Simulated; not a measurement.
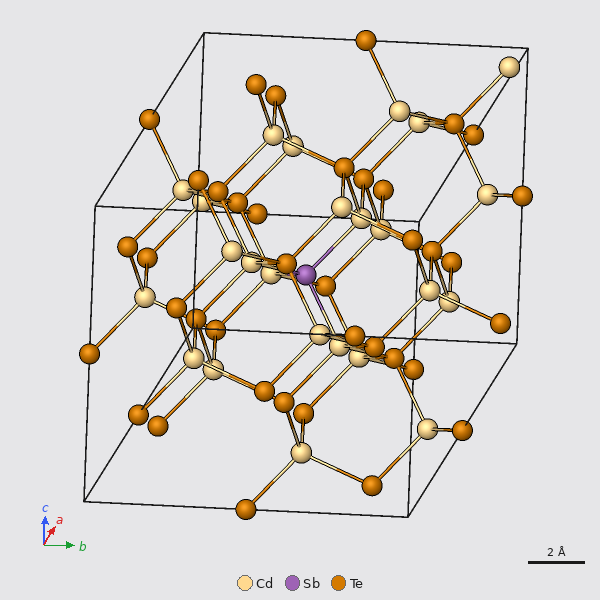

Structure drawing (ball-and-stick), viewed from a general direction. The parallelepiped is the supercell. The host is CdTe, in a cell of 48 sites, and the cell is neutral.

**Identify the point defect.**

Antimony on a tellurium site (a substitutional impurity). It is bonded to four Cd in a tetrahedral arrangement at about 2.9 Å.

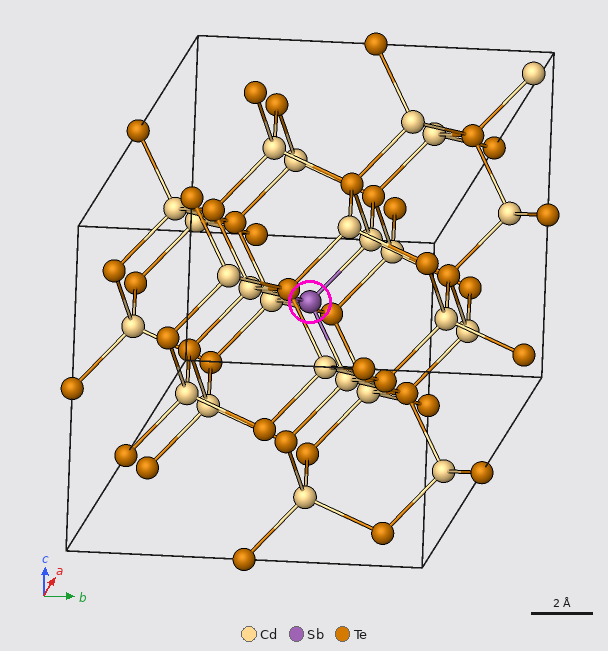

The same cell with a ring at the defect's site.

Starting structure: a structure listed in the Materials Project, repeated into a supercell with a point defect put in. Earlier steps of the study, as a rule a relaxation of our own, may have changed the cell and positions, so they can lie some per cent off the listed ones. It was set up as input for a calculation with the program.

Run time: the PBE relaxation behind this (48 atoms in its input) was stopped at its time limit after 18 min of wall time on 4 threads of Intel Xeon 6975P-C (Granite Rapids), with a peak memory of 5.8 GiB. The machine was shared, and the program was a development build.
